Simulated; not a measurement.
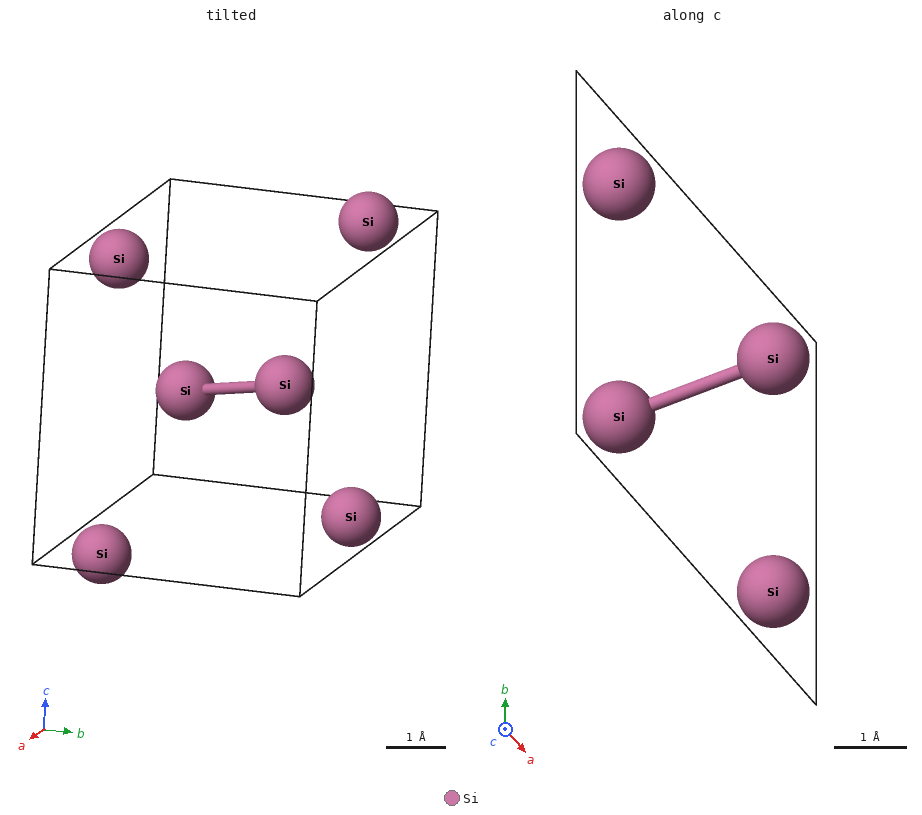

Ball-and-stick drawing of the structure, looking slightly off an axis and along the c axis. One simulation cell is framed, with atoms on its boundary repeated.

Full input:
```yaml
crystal:
  lattice:
    - [-3.3507909355, 3.3507909355, 1.9369904214]
    - [3.3507909355, -3.3507909355, 1.9369904214]
    - [3.3507909355, 3.3507909355, -1.9369904214]
  atoms:
    - { symbol: Si, position: [0.1788433299, 0.1788433299, 0.3576866598] }
    - { symbol: Si, position: [0.8211566701, 0.8211566701, 0.6423133402] }
    - { symbol: Si, position: [0.1788433299, 0.8211566701, 0.0] }
    - { symbol: Si, position: [0.8211566701, 0.1788433299, 0.0] }
basis:
  ecutwfc: 420
kpoints:
  mp_grid: { grid: [10, 10, 10] }
hamiltonian:
  xc: lda
scf:
  occupations: { method: gaussian, width: 0.03 }
output:
  forces: true
  stress: true
  eigenvalues: true
```
Run as:
```sh
dft run input.yaml --threads 2 --pin off --max-ram 5120MiB --backend cpu --events-out ev --progress --plain --runs-dir out
```

Setup: DFT LDA, scalar-relativistic, plane waves, PAW; an energy cutoff of 420 eV, a 10×10×10 mesh of k-points, Gaussian smearing of 0.03 eV, no spin polarisation.

What is the band gap, if any?

Answer. A semiconductor at this level, with a gap of 0.30 eV on the k-mesh (the true edges may lie between mesh points, so the gap can be somewhat smaller).

What is the pressure at this volume?

Answer. The computed pressure is -3.6 GPa (stretched: it would shrink).

Provenance: a structure listed in the Materials Project. The cell was then strained or its atoms displaced on purpose. The program was used for an electronic-structure calculation on it.

The LDA single point behind this (4 atoms in its input) took 3.2 s on 2 threads of Intel Xeon Platinum 8375C (Ice Lake), with a peak memory of 0.43 GiB. The host was shared with other jobs. The program was a development build.
